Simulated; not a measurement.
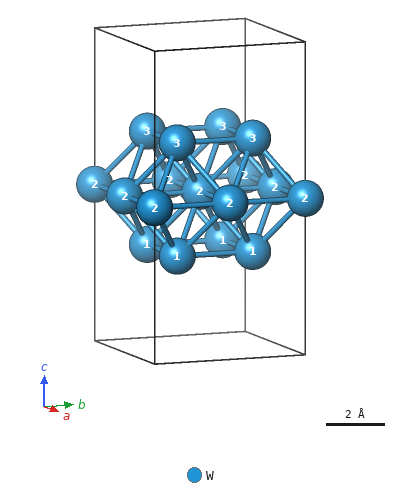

Fig. 1: The input geometry (ball-and-stick view of the 2 × 2 repeat of the cell, with the vacuum cut short, seen slightly off an axis; atoms are numbered from 1 in the order of the input). An atom can appear more than once, as a periodic image. Near neighbours in the periodic cell (some may lie outside the picture): W has 8 W at 2.81 Å; W has 12 W at 2.81 Å.

**W: geometry relaxation**

- system: W (slab, 3 atoms in the cell)
- method: DFT LDA, scalar-relativistic, plane waves, PAW, PAW set soft_1, no spin polarisation

The structure derives from an entry of the Crystallography Open Database. The input holds or restrains some coordinates. Figures and captions count atoms from 1; the log counts them from 0 in places.

Input file
```yaml
crystal:
  lattice:
    - [2.8093052383, 0.0, 0.0]
    - [0.0, 2.8093052383, 0.0]
    - [0.0, 0.0, 17.9729575688]
  atoms:
    - { symbol: W, position: [0.5, 0.5, 0.389474018] }
    - { symbol: W, position: [0.0, 0.0, 0.5] }
    - { symbol: W, position: [0.5, 0.5, 0.610525982] }
basis:
  ecutwfc: 420
kpoints:
  mp_grid: { grid: [10, 10, 1] }
hamiltonian:
  xc: lda
  pseudopotentials: { kind: paw, paw: { folder: soft_1 } }
scf:
  occupations: { method: gaussian, width: 0.1 }
output:
  forces: true
  eigenvalues: true
relax:
  adjacent_minimum: "off"
  f_tol: 0.03
  max_steps: 50
  constraints: [{ sites: [0] }]
efield:
  axis: 3
  dipole_correction: true
  ramp_width: 0.04
```

Hardware: 1 thread of Arm Neoverse V1, 24 GiB of memory available, shared host.

Launch command:
```bash
dft run input.yaml --threads 1 --pin off --max-ram 3072MiB --backend cpu --events-out ev --progress --plain --runs-dir out
```

Output
```
Warning: [file] the record states the generating functional pbe (its physics header spells it `PBE`), which answers neither for hamiltonian.xc's functional nor for the lda family's — results may be inconsistent (PPs are generated against a specific XC)
Engine: dft, aarch64-unknown-linux-gnu
Pseudopotentials: kind: paw
Pseudopotential: W, paw, valence charge 14, recommended cutoff 420 eV (normal), [file]
Functional definition: SPW92
  exchange = slater_x
  correlation = pw_c
Crystal: 3 atoms, lattice volume = 141.846 Å³
Basis set: ecut = 420 eV, 2825 PW (Γ)
Bands: 26, of which v1, the nominal top of the filled ones, is band 21 counted from 1 (20 counted from 0)
Symmetry: 8 space group operations
k-points: 21 of 100
Non-local potential: W, projectors of the file, l = 0: 3, l = 1: 2, l = 2: 2, l = 3: 1
PAW form: soft (Blöchl's): semilocal exchange-correlation on the pseudo side does not see the compensation charge
PAW frozen core: W, regenerated for the run's functional, and the local potential with it (the file was generated under x = pbe(κ = 0.804, μ = 0.2195149727645171), c = pbe(β = 0.06672455060314922))
PAW one-centre angular grid: W, 590 points (default); XC on 64 Gauss nodes
Initial density: superposition of atomic densities (neutral atoms: chi_scale 0, normalization atom)
Initial wavefunctions: pseudopotential atomic-orbital guess
Functional: x = slater, c = lda
SCF iter   1: F=—  HF=-30389.394171 eV  |F-HF|=—  |Δ(HF+E_count)|=         —  Δρ=4.53e-2  dr2=2.12e1  ethr=3.10e-3  p=0.000 e·Å  D=9.24e-15 V/Å  ΔV_dip=-0.00 eV  dr2_dipole=1.20e-7  V_vac-E_F(+/−)=7.45/7.45 eV  ⟨swp⟩=7.4  Hψ=2728  notcnv=0
efield: sawtooth ramp at fractional position 0.9800 (placed from the atoms, in the widest stretch of the axis that holds none; the zero of the levels goes with the place), width 0.0400; the density the first Hamiltonian is built on has a dipole p = 0.000 e·Å; the dipole correction subtracts the counter field D = 9.24e-15 V/Å, which shifts the + side's vacuum level by -0.00 eV against the − side's; the planar-averaged density in the ramp window peaks in size at 4.0e-7 e/Å³
preconditioner: auto → LDOS  [metal: Δε(μ)=0.029 eV  Ē_g=4.645 eV  σ=0.100 eV  W_gap=0.16  n_scr=12 (ndim 8)  ℏωp=13.2 eV  f_vac=0.543  D(μ)=3.79/eV (n_scr^D=12)  β→1.0]
SCF iter   2: F=—  HF=-30387.784111 eV  |F-HF|=—  |Δ(HF+E_count)|=    1.61e0  Δρ=3.39e-2  dr2=6.68e0  ethr=3.10e-3  p=-0.000 e·Å  D=-4.60e-4 V/Å  ΔV_dip=0.01 eV  dr2_dipole=1.42e-5  V_vac-E_F(+/−)=4.28/4.27 eV  ⟨swp⟩=4.0  Hψ=1480  notcnv=0  defer=10
SCF iter   3: F=—  HF=-30386.979763 eV  |F-HF|=—  |Δ(HF+E_count)|=   8.04e-1  Δρ=7.99e-3  dr2=7.40e-1  ethr=3.10e-3  p=-0.000 e·Å  D=-1.06e-4 V/Å  ΔV_dip=0.00 eV  dr2_dipole=4.70e-7  V_vac-E_F(+/−)=5.43/5.43 eV  ⟨swp⟩=3.3  Hψ=1332  notcnv=0  defer=9
SCF iter   4: F=—  HF=-30386.914678 eV  |F-HF|=—  |Δ(HF+E_count)|=   6.51e-2  Δρ=1.85e-3  dr2=7.98e-3  ethr=1.76e-3  p=-0.000 e·Å  D=-7.76e-5 V/Å  ΔV_dip=0.00 eV  dr2_dipole=6.94e-7  V_vac-E_F(+/−)=5.04/5.04 eV  ⟨swp⟩=2.0  Hψ=757  notcnv=0  defer=11
SCF iter   5: F=—  HF=-30386.913380 eV  |F-HF|=—  |Δ(HF+E_count)|=   1.30e-3  Δρ=8.11e-4  dr2=1.62e-3  ethr=1.90e-5  p=-0.000 e·Å  D=-3.67e-5 V/Å  ΔV_dip=0.00 eV  dr2_dipole=1.38e-7  V_vac-E_F(+/−)=4.97/4.97 eV  ⟨swp⟩=3.3  Hψ=1089  notcnv=0  defer=10
SCF iter   6: F=—  HF=-30386.913270 eV  |F-HF|=—  |Δ(HF+E_count)|=   1.10e-4  Δρ=2.83e-4  dr2=1.41e-4  ethr=3.85e-6  p=-0.000 e·Å  D=-1.71e-5 V/Å  ΔV_dip=0.00 eV  dr2_dipole=5.28e-8  V_vac-E_F(+/−)=4.94/4.94 eV  ⟨swp⟩=2.2  Hψ=718  notcnv=0  defer=10
SCF iter   7: F=-30386.913260 eV  HF=-30386.913266 eV  |F-HF|=6.66e-6  |Δ(HF+E_count)|=   3.96e-6  Δρ=5.90e-5  dr2=1.38e-5  ethr=5.36e-8  p=-0.000 e·Å  D=-3.62e-6 V/Å  ΔV_dip=0.00 eV  dr2_dipole=1.46e-9  V_vac-E_F(+/−)=4.92/4.92 eV  ⟨swp⟩=8.9  Hψ=3009  notcnv=0
SCF 1 converged in 7 iterations: F = -30386.913260 eV  dr2 = 1.38e-5
  greatest PAW one-centre occupation: 0.999 electrons in one spin orbital (limit 2), on the W atom at site 1 (counted from 0), in its partial waves of l = 0
relax step   1: F+E_penalty+E_count = -30386.91325968 eV  Δ(F+E_penalty+E_count) = +0.000e0 eV  max|allowed force component| = 2.189e-1 eV/Å  Δτ_max = 0.0000 Å  (7 SCF iters, dr2 threshold 2.25e-5 eV, accepted)
Initial density: handed on by an earlier stage of this run
Initial wavefunctions: those handed on with the density
SCF iter   1: F=—  HF=-30387.056410 eV  |F-HF|=—  |Δ(HF+E_count)|=         —  Δρ=1.63e-2  dr2=3.03e0  ethr=3.10e-3  p=-0.000 e·Å  D=-3.61e-6 V/Å  ΔV_dip=0.00 eV  dr2_dipole=6.43e-1  V_vac-E_F(+/−)=5.01/5.01 eV  ⟨swp⟩=4.5  Hψ=1535  notcnv=0  defer=10
efield: sawtooth ramp at fractional position 0.9800 (handed on by an earlier solve), width 0.0400; the density the first Hamiltonian is built on has a dipole p = -0.000 e·Å; the dipole correction subtracts the counter field D = -3.61e-6 V/Å, which shifts the + side's vacuum level by +0.00 eV against the − side's; the planar-averaged density in the ramp window peaks in size at 1.5e-6 e/Å³
preconditioner: auto → LDOS  [metal: Δε(μ)=0.033 eV  Ē_g=4.169 eV  σ=0.100 eV  W_gap=0.18  n_scr=12 (ndim 8)  ℏωp=13.2 eV  f_vac=0.561  D(μ)=5.03/eV (n_scr^D=42)  β→1.0]
SCF iter   2: F=—  HF=-30386.939350 eV  |F-HF|=—  |Δ(HF+E_count)|=   1.17e-1  Δρ=4.92e-3  dr2=8.89e-2  ethr=3.10e-3  p=0.005 e·Å  D=6.67e-3 V/Å  ΔV_dip=-0.12 eV  dr2_dipole=9.48e-3  V_vac-E_F(+/−)=4.72/4.84 eV  ⟨swp⟩=2.0  Hψ=797  notcnv=0  defer=10
SCF iter   3: F=—  HF=-30386.933318 eV  |F-HF|=—  |Δ(HF+E_count)|=   6.03e-3  Δρ=2.53e-3  dr2=4.39e-2  ethr=2.12e-4  p=0.001 e·Å  D=1.86e-3 V/Å  ΔV_dip=-0.03 eV  dr2_dipole=2.80e-3  V_vac-E_F(+/−)=4.85/4.88 eV  ⟨swp⟩=3.4  Hψ=1201  notcnv=0  defer=10
SCF iter   4: F=—  HF=-30386.927995 eV  |F-HF|=—  |Δ(HF+E_count)|=   5.32e-3  Δρ=5.36e-4  dr2=1.49e-3  ethr=1.04e-4  p=0.002 e·Å  D=1.93e-3 V/Å  ΔV_dip=-0.03 eV  dr2_dipole=2.38e-4  V_vac-E_F(+/−)=4.81/4.84 eV  ⟨swp⟩=2.3  Hψ=754  notcnv=0  defer=10
SCF iter   5: F=—  HF=-30386.928088 eV  |F-HF|=—  |Δ(HF+E_count)|=   9.32e-5  Δρ=1.78e-4  dr2=1.34e-4  ethr=3.54e-6  p=0.001 e·Å  D=9.79e-4 V/Å  ΔV_dip=-0.02 eV  dr2_dipole=2.93e-5  V_vac-E_F(+/−)=4.82/4.84 eV  ⟨swp⟩=2.0  Hψ=713  notcnv=0  defer=10
SCF iter   6: F=—  HF=-30386.928092 eV  |F-HF|=—  |Δ(HF+E_count)|=   4.22e-6  Δρ=7.24e-5  dr2=2.10e-5  ethr=3.19e-7  p=0.001 e·Å  D=6.59e-4 V/Å  ΔV_dip=-0.01 eV  dr2_dipole=2.67e-6  V_vac-E_F(+/−)=4.83/4.84 eV  ⟨swp⟩=2.2  Hψ=743  notcnv=0  defer=10
SCF iter   7: F=-30386.928092 eV  HF=-30386.928093 eV  |F-HF|=1.13e-6  |Δ(HF+E_count)|=   8.44e-7  Δρ=2.39e-5  dr2=2.46e-6  ethr=7.13e-9  p=0.000 e·Å  D=4.13e-4 V/Å  ΔV_dip=-0.01 eV  dr2_dipole=3.32e-8  V_vac-E_F(+/−)=4.83/4.84 eV  ⟨swp⟩=8.1  Hψ=3113  notcnv=0
SCF 2 converged in 7 iterations: F = -30386.928092 eV  dr2 = 2.46e-6
relax step   2: F+E_penalty+E_count = -30386.92809177 eV  Δ(F+E_penalty+E_count) = -1.483e-2 eV  max|allowed force component| = 8.489e-2 eV/Å  Δτ_max = 0.1513 Å  (7 SCF iters, dr2 threshold 2.99e-6 eV, accepted)
iter 1 solved again at ethr=2.88e-4 eV; its pass at ethr=3.10e-3 eV (dr2=1.21e-1 eV) is discarded
SCF iter   1: F=—  HF=-30386.936025 eV  |F-HF|=—  |Δ(HF+E_count)|=         —  Δρ=3.50e-3  dr2=1.22e-1  ethr=2.88e-4  p=0.000 e·Å  D=4.13e-4 V/Å  ΔV_dip=-0.01 eV  dr2_dipole=1.93e-2  V_vac-E_F(+/−)=4.81/4.81 eV  ⟨swp⟩=1.1  Hψ=1716  notcnv=0  defer=10
efield: sawtooth ramp at fractional position 0.9800 (handed on by an earlier solve), width 0.0400; the density the first Hamiltonian is built on has a dipole p = 0.000 e·Å; the dipole correction subtracts the counter field D = 4.13e-4 V/Å, which shifts the + side's vacuum level by -0.01 eV against the − side's; the planar-averaged density in the ramp window peaks in size at 2.2e-6 e/Å³
preconditioner: auto → LDOS  [metal: Δε(μ)=0.050 eV  Ē_g=4.059 eV  σ=0.100 eV  W_gap=0.27  n_scr=12 (ndim 8)  ℏωp=13.2 eV  f_vac=0.556  D(μ)=5.77/eV (n_scr^D=50)  β→1.0]
SCF iter   2: F=—  HF=-30386.930216 eV  |F-HF|=—  |Δ(HF+E_count)|=   5.81e-3  Δρ=1.53e-3  dr2=8.35e-3  ethr=2.88e-4  p=-0.001 e·Å  D=-8.54e-4 V/Å  ΔV_dip=0.02 eV  dr2_dipole=7.34e-4  V_vac-E_F(+/−)=4.86/4.85 eV  ⟨swp⟩=1.9  Hψ=601  notcnv=0  defer=10
SCF iter   3: F=—  HF=-30386.929711 eV  |F-HF|=—  |Δ(HF+E_count)|=   5.04e-4  Δρ=8.86e-4  dr2=7.07e-3  ethr=1.99e-5  p=0.000 e·Å  D=4.87e-4 V/Å  ΔV_dip=-0.01 eV  dr2_dipole=1.06e-3  V_vac-E_F(+/−)=4.83/4.84 eV  ⟨swp⟩=3.5  Hψ=1124  notcnv=0  defer=10
SCF iter   4: F=—  HF=-30386.929061 eV  |F-HF|=—  |Δ(HF+E_count)|=   6.51e-4  Δρ=1.68e-4  dr2=7.39e-5  ethr=1.68e-5  p=-0.000 e·Å  D=-1.42e-4 V/Å  ΔV_dip=0.00 eV  dr2_dipole=1.55e-7  V_vac-E_F(+/−)=4.85/4.85 eV  ⟨swp⟩=2.4  Hψ=743  notcnv=0  defer=10
SCF iter   5: F=—  HF=-30386.929077 eV  |F-HF|=—  |Δ(HF+E_count)|=   1.68e-5  Δρ=5.72e-5  dr2=7.17e-6  ethr=1.76e-7  p=0.000 e·Å  D=3.87e-6 V/Å  ΔV_dip=-0.00 eV  dr2_dipole=2.08e-6  V_vac-E_F(+/−)=4.85/4.85 eV  ⟨swp⟩=3.4  Hψ=1051  notcnv=0  defer=10
SCF iter   6: F=—  HF=-30386.929080 eV  |F-HF|=—  |Δ(HF+E_count)|=   2.59e-6  Δρ=1.84e-5  dr2=4.49e-7  ethr=1.71e-8  p=-0.000 e·Å  D=-1.83e-5 V/Å  ΔV_dip=0.00 eV  dr2_dipole=4.02e-9  V_vac-E_F(+/−)=4.85/4.85 eV  ⟨swp⟩=2.2  Hψ=775  notcnv=0  defer=10
SCF iter   7: F=-30386.929080 eV  HF=-30386.929080 eV  |F-HF|=2.80e-8  |Δ(HF+E_count)|=   3.34e-7  Δρ=6.01e-6  dr2=3.61e-8  ethr=2.38e-10  p=-0.000 e·Å  D=-9.95e-6 V/Å  ΔV_dip=0.00 eV  dr2_dipole=3.97e-9  V_vac-E_F(+/−)=4.85/4.85 eV  ⟨swp⟩=9.7  Hψ=2802  notcnv=0
SCF 3 converged in 7 iterations: F = -30386.929080 eV  dr2 = 3.61e-8
relax step   3: F+E_penalty+E_count = -30386.92908026 eV  Δ(F+E_penalty+E_count) = -9.885e-4 eV  max|allowed force component| = 2.180e-2 eV/Å  Δτ_max = 0.0356 Å  (7 SCF iters, accepted)
```

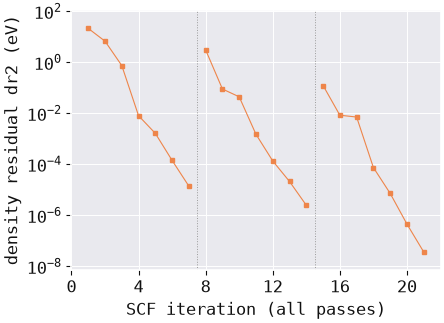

Fig. 2: Convergence of the self-consistent field: density residual dr2 against the SCF iteration. The dotted lines part the SCF passes of the relaxation: geometry steps, rejected trials and re-solves on a re-selected basis. The passes take 7, 7 and 7 iterations.

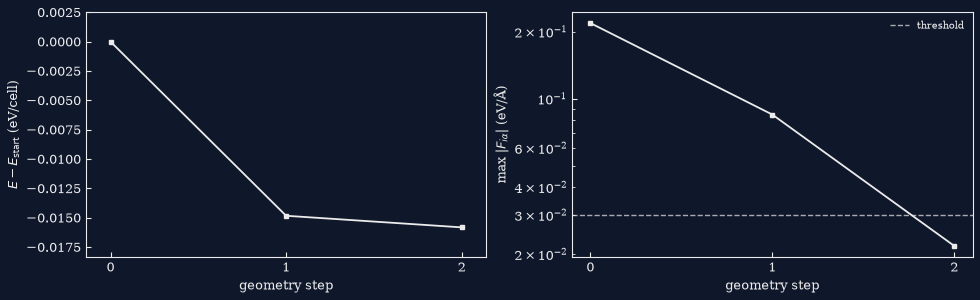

Fig. 3: Progress of the restrained relaxation, step by step (the first geometry is step 0 here and step 1 in the log).

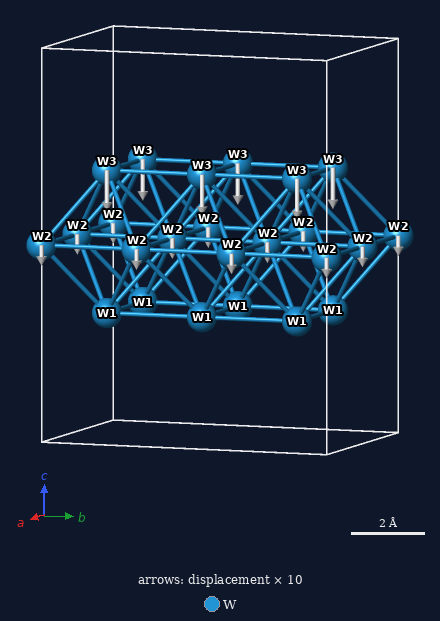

Fig. 4: The starting structure with the displacements as white arrows, magnified 10 times (ball-and-stick view of the 2 × 3 repeat of the cell, with the vacuum cut short, seen slightly off an axis). After 2 geometry steps the energy has fallen by 15.8 meV per cell of the calculation. Largest force component: 0.22 eV/Å at the start, 0.022 eV/Å at the end. The largest move is that of W3, 0.12 Å. The cell doesn't change. Among the contacts that change: W1–W2 2.809 → 2.769 Å. (Atoms are counted from 1 in the order of the input.)

```
SCF converged after 7 iterations
Free energy (F): -30386.929080 eV
Harris-Foulkes:  -30386.929080 eV  (|F-HF|=2.80e-8)
Internal energy: -30386.900275 eV  (E = F + TS)
E sigma→0 (E₀):  -30386.914678 eV
Entropy (-TS):   -0.028805 eV (-9.602 meV/atom)
Fermi energy:    4.205941 eV
Dipole field:    D = -0.000111 V/Å  (p = -0.000087 e·Å, saw-weighted, corrected)
Work function:   Φ+ = 4.8525 eV   Φ− = 4.8505 eV
Levels:          The Fermi level and band energies are counted from a zero that moves with the ramp; work functions are not
--- Per-component energies (eV) ---
  E_band       = -991.306729
  E_kinetic    = 1264.749726
  E_local      = -30195.566591  (includes V_loc(G=0)·N_el)
  E_nonlocal   = -56.544642
  E_hartree    = 14593.959841
  E_xc         = -793.125519
  E_vxc        = -688.717671  (∫ρ·V_xc dr)
  E_paw        = -24973.963080  (= ΣΔE_a)
  E_vpaw       = -503.148321  (= ΣTr[D̂ρ^β])
  E_aug_tail   = 0.000446  (compensation charges beyond the density's cutoff)
  E_efield     = 0.000000  (sawtooth field / dipole correction)
  E_vefield    = -0.000269  (∫n·V_field dr)
  E_ewald      = 9772.739796
  E_core_change = 0.849748  (= ΣΔE_core)
  E_smearing   = -0.028805  (= −TS)
  E_closure    = 0.000000  (closes the sum)
  Σ components = -30386.929080   (vs F -30386.929080, Δ=0.00e0)
--- Forces (eV/Å), atoms counted from 1 ---
  atom   1  W      0.00000000     0.00000000     0.02119013
  atom   2  W      0.00000000     0.00000000     0.00077943
  atom   3  W      0.00000000     0.00000000    -0.02179701
  max |Σ_I F_I| component: 1.73e-4 eV/Å
--- Band table (eV; the first three rows and the last of 21) ---
  k-point 0: bands = ["-69.4777", "-69.4507", "-69.2499", "-34.1670", "-33.7832", "-33.4208", "-33.4208", "-33.2567", "-33.2567", "-33.1802", "-33.0059", "-33.0059", "-4.0547", "-1.6966", "-1.2769", "-0.3109", "1.2261", "2.9469", "3.2968", "3.6535", "4.0587", "4.0587", "6.0948", "6.0948", "6.0948", "6.4079"]
  k-point 1: bands = ["-69.4713", "-69.4465", "-69.2479", "-34.1473", "-33.8142", "-33.4607", "-33.4053", "-33.3805", "-33.2506", "-33.1324", "-33.0705", "-33.0094", "-3.7669", "-1.4578", "-1.0283", "-0.0869", "1.3787", "3.0459", "3.1605", "3.5438", "4.1080", "4.2077", "5.5750", "5.7113", "5.7358", "6.8300"]
  k-point 2: bands = ["-69.4543", "-69.4357", "-69.2431", "-34.1031", "-33.9171", "-33.5790", "-33.5657", "-33.3620", "-33.2346", "-33.2105", "-33.1222", "-33.0214", "-2.9987", "-0.9853", "-0.5178", "0.6296", "1.9388", "2.8822", "2.9355", "3.7661", "4.1901", "4.3482", "4.8157", "5.0252", "5.5083", "6.7325"]
  k-point 20: bands = ["-69.3648", "-69.3645", "-69.1888", "-34.1656", "-34.1656", "-33.8805", "-33.8805", "-33.6320", "-33.6164", "-33.5187", "-33.5187", "-33.4367", "-1.0208", "-0.7493", "0.0972", "0.0972", "0.5463", "2.5901", "2.5901", "5.5390", "6.4164", "6.4164", "7.5605", "7.8385", "8.9787", "8.9787"]
--- Relaxed structure (3 steps of the walk, 3 accepted, 0 SCFs on fresh bases) ---
  F+E_penalty+E_count = -30386.92908026 eV   max|allowed force component| = 2.180e-2 eV/Å
  atoms:
    - { symbol: W, position: [0.5, 0.5, 0.389474018] }
    - { symbol: W, position: [4.2847113899606844e-36, 0.0, 0.4967778531569287] }
    - { symbol: W, position: [0.5, 0.5, 0.6040886488228007] }
```

Trajectory as extended XYZ (Å, eV, eV/Å), 3 frames, from step=1 to step=3
```
3
Lattice="2.8093 0.0000 0.0000 0.0000 2.8093 0.0000 0.0000 0.0000 17.9730" Properties=species:S:1:pos:R:3:forces:R:3 step=1 energy=-30386.91326
W     1.4047    1.4047    7.0000    0.0000   0.0000   0.2190
W     0.0000    0.0000    8.9865    0.0000   0.0000  -0.0001
W     1.4047    1.4047   10.9730    0.0000   0.0000  -0.2189
3
Lattice="2.8093 0.0000 0.0000 0.0000 2.8093 0.0000 0.0000 0.0000 17.9730" Properties=species:S:1:pos:R:3:forces:R:3 step=2 energy=-30386.92809
W     1.4047    1.4047    7.0000    0.0000   0.0000  -0.0723
W     0.0000    0.0000    8.9122    0.0000   0.0000  -0.0131
W     1.4047    1.4047   10.8217    0.0000   0.0000   0.0849
3
Lattice="2.8093 0.0000 0.0000 0.0000 2.8093 0.0000 0.0000 0.0000 17.9730" Properties=species:S:1:pos:R:3:forces:R:3 step=3 energy=-30386.92908
W     1.4047    1.4047    7.0000    0.0000   0.0000   0.0212
W     0.0000    0.0000    8.9286    0.0000   0.0000   0.0008
W     1.4047    1.4047   10.8573    0.0000   0.0000  -0.0218
```

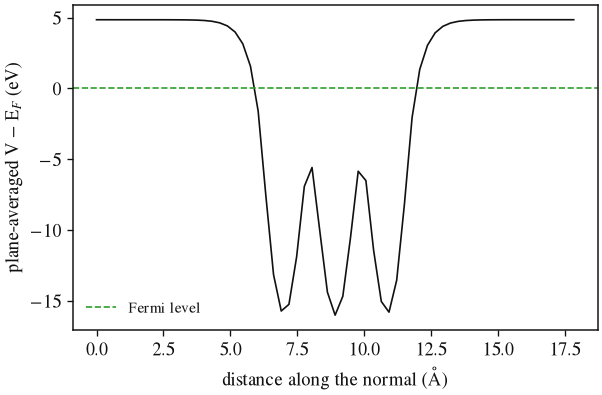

Fig. 5: Plane average of the electrostatic potential energy of an electron across the cell, from the Fermi level. The vacuum level lies 4.85 eV above the Fermi level.

Results in brief

| quantity | value |
| --- | --- |
| outcome | converged under the restraints of the input |
| electrons treated | 42 |
| free energy | −30386.9291 eV |
| work function, top face | 4.85 eV |
| work function, bottom face | 4.85 eV |
| Fermi energy | 4.206 eV |
| gap on the k-point mesh | none (metallic) |
| final volume | 141.85 Å³ |
| work function (upper face) | 4.85 eV |
| largest force (length of the vector) at the end, held atoms and coordinates included | 0.022 eV/Å |
| wall time | 25 s |
| peak memory | 0.34 GiB |

Warnings of the run: the PAW datasets were made with another functional. Spin–orbit coupling is left out, which matters for W.
